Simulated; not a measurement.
N: space group P4_2/mnm (No. 136), a = 4.388 Å, b = 4.388 Å, c = 5.720 Å, α = 90.00°, β = 90.00°, γ = 90.00°. Origin: the geometry relaxed with DFT PBEsol, scalar-relativistic, plane waves, PAW. Forms under 0.4 % of the area are left out.

Q: Estimate the growth shape by the BFDH rule (face distance proportional to 1/d, absences counted).

A: The forms computed, by share of the surface:

```json
{"form": "{101}", "faces": "8", "d (Å)": "3.482", "share of area (%)": "77.2"}
{"form": "{110}", "faces": "4", "d (Å)": "3.103", "share of area (%)": "18.1"}
{"form": "{002}", "faces": "2", "d (Å)": "2.860", "share of area (%)": "4.8"}
```

The crystal is roughly equant (blocky). Widths along a, b and c stand as 1.00 : 1.00 : 0.97.

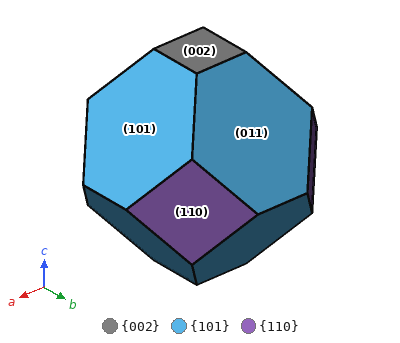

The computed shape, faces indexed. The rule is geometric and ignores bonding and growth conditions.

The PBEsol cell relaxation behind this (4 atoms in its input) took 24 s of wall time on one thread (processor not recorded). The program was a development build.
